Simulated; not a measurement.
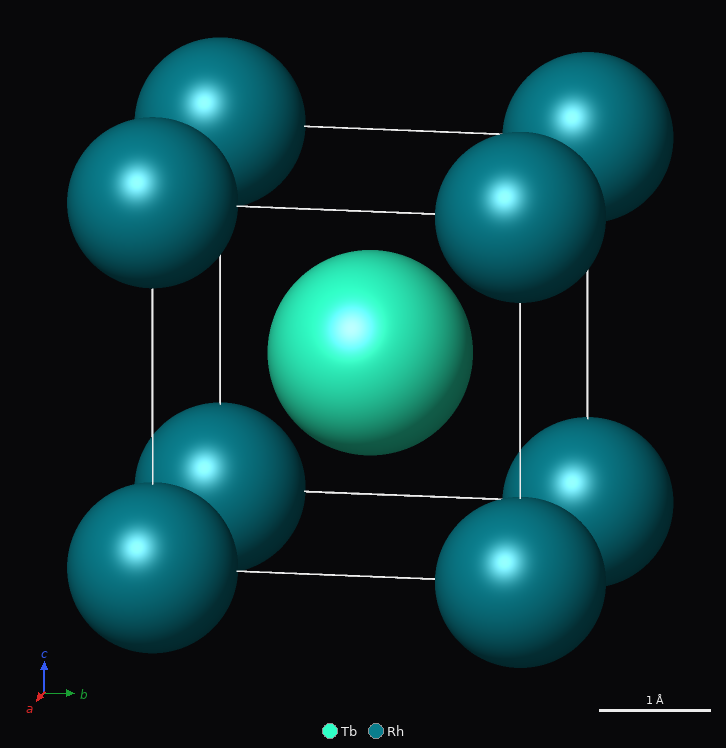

We look at a spheres-only model of the crystal slightly off an axis. The conventional unit cell is drawn as a box. Cell: a = 3.391 Å, b = 3.391 Å, c = 3.391 Å, α = 90.00°, β = 90.00°, γ = 90.00°.

Explain the picture.

Formula: TbRh. Space group: Pm-3m (No. 221). Lattice: primitive cubic. Type of structure: caesium chloride (CsCl, B2) type. With Z = 1, the cell contains 1 Tb, 1 Rh. The Tb atoms are each bonded to eight Rh in a cubic arrangement at about 2.9 Å. The Rh atoms are each bonded to eight Tb in a cubic arrangement at about 2.9 Å.

The initial geometry was a structure listed in the Materials Project. The cell was then strained or its atoms displaced on purpose. It was run through an electronic-structure code as a DFT input.

At this level of theory the cell isn't at rest (compressed, at 4 GPa), so its distances can differ from those at equilibrium, the more so the softer the solid.

Time and hardware: the run behind this (2 atoms in its input) took 84 s of wall time on one thread of Arm Neoverse V2. The host was shared, and the program was a development build.
